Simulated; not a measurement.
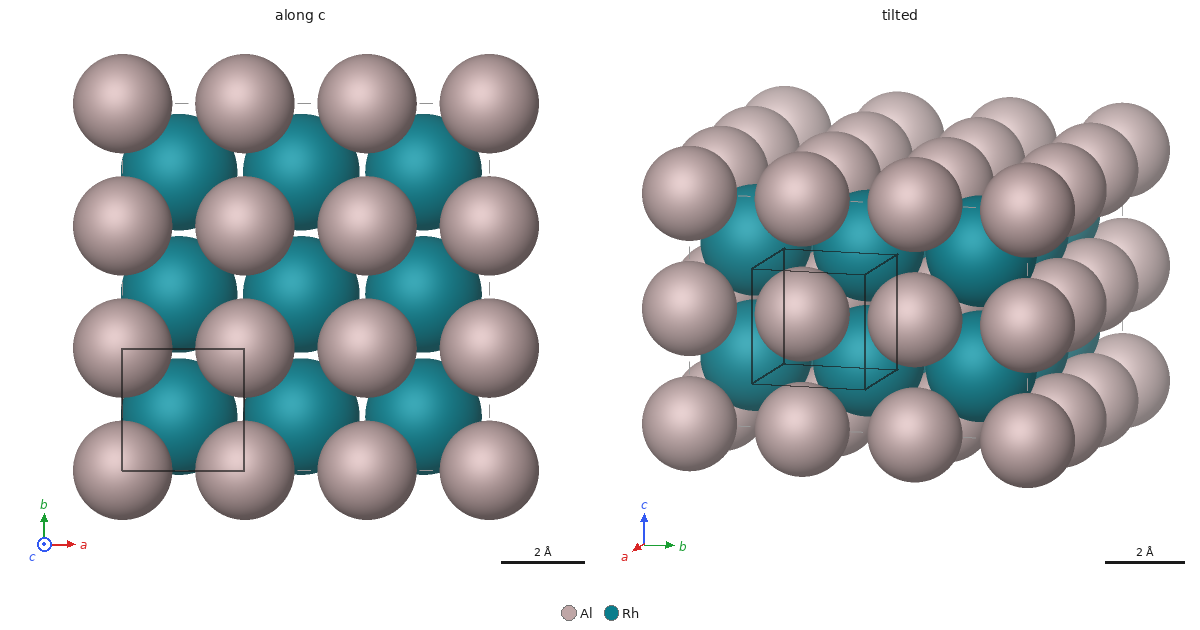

Shown here is a space-filling view of the crystal, taken along the c axis and slightly off an axis. The picture spans 3×3×2 cells, one unit cell being drawn with solid lines.

AlRh, a = 2.98 Å, b = 2.98 Å, c = 2.98 Å, α = 90.00°, β = 90.00°, γ = 90.00°.

The numbers come from DFT PBEsol, scalar-relativistic, plane waves, PAW, using an energy cutoff of 420 eV, 12×12×12 k-mesh, Gaussian smearing of 0.1 eV, no spin polarisation.

> Does it come out as a metal, or with a gap?

A metal: bands cross the Fermi level.

> What pressure does the calculation give for this cell?

The computed pressure is 2.7 GPa (compressed: it would expand). The stress isn't hydrostatic: its largest component is 3.4 GPa in size.

Origin of the cell: a structure listed in the Materials Project. The cell was then strained or its atoms displaced on purpose. It went into a calculation with the program.

At this level of theory the cell isn't at rest (force components up to 1.2 eV/Å), so its distances can differ from those at equilibrium, the more so the softer the solid.

The PBEsol single point behind this (2 atoms in its input) took 27 s (wall time) on one thread (processor not recorded). The program was a development build.
